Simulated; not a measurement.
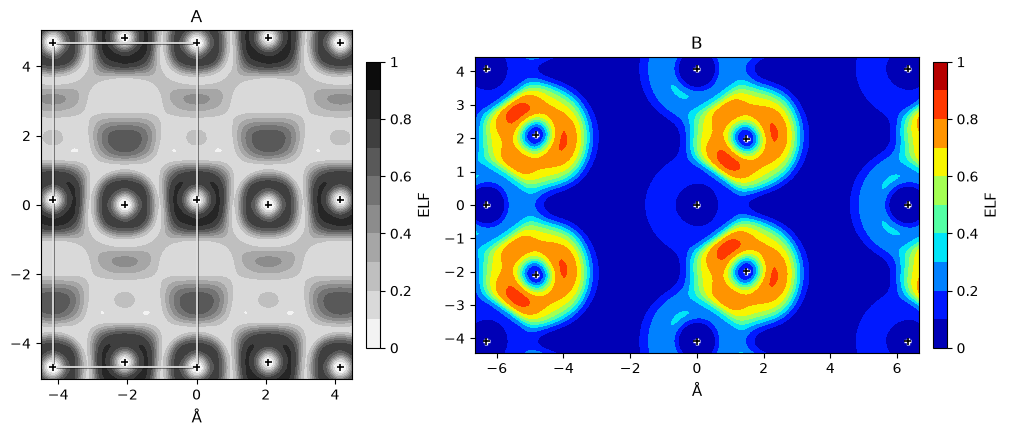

The electron localisation function of 2 systems, each on a plane through atoms (crosses mark nuclei in the plane).

Theory: DFT r2SCAN, scalar-relativistic, plane waves, PAW.

System 1: ZnAg2SnSe4, the (11̄0) plane of the conventional cell. Space group I-42m; a cell that goes back to a database of computed crystals (as listed there, or changed since), not necessarily the ambient phase.

```
Zn Ag Sn Se
1.0
     5.77684    0.00000    0.00000
     0.00000    5.77684    0.00000
     0.00000    0.00000   12.62618
Zn Ag Sn Se
2 4 2 8
Cartesian
  0.0000 0.0000 0.0000
  2.8884 2.8884 6.3131
  0.0000 2.8884 3.1565
  2.8884 0.0000 9.4696
  2.8884 0.0000 3.1565
  0.0000 2.8884 9.4696
  0.0000 0.0000 6.3131
  2.8884 2.8884 0.0000
  4.2931 1.4837 4.8294
  1.4047 4.3721 11.1425
  1.4837 4.2931 4.8294
  4.3721 1.4047 11.1425
  1.4047 1.4047 1.4837
  4.2931 4.2931 7.7968
  1.4837 1.4837 7.7968
  4.3721 4.3721 1.4837
```

System 2: Ta4N5, the (110) plane of the conventional cell. Space group I4/m; a structure from a database of computed crystals, not necessarily the ambient phase; changed on purpose from its base cell (volume × 0.91, shape and atoms relaxed); computed pressure about 36 GPa in this cell; computed without spin polarisation.

Question: Which map belongs to which system?

Answer: Panel A is system 2, Ta4N5: the plane holds Ta and N. Ta–N (2.08 Å): the ELF peaks at about 0.80 in the valence shell of N, 0.6 Å from its nucleus, and drops to about 0.20 between the two atoms: no localised pair shows between them. Panel B is system 1, ZnAg2SnSe4: the plane holds Zn, Sn and Se. Zn–Se (2.48 Å): the ELF is about 0.60 at the midpoint.

Wall time of the runs: r2SCAN fixed-volume relaxation (9 atoms), 65 s on 2 threads of AMD EPYC 9R45 (Zen 5); r2SCAN cell relaxation (8 atoms), 9.8 min on 2 threads of AMD EPYC 7R43 (Zen 3). Launch command: `dft run input.yaml --threads 2 --pin off --max-ram 5120MiB --backend cpu --events-out ev --progress --plain --runs-dir out`. The times give a sense of scale, and aren't a controlled comparison. The hosts were shared, so the times are rough. The program was a development build.
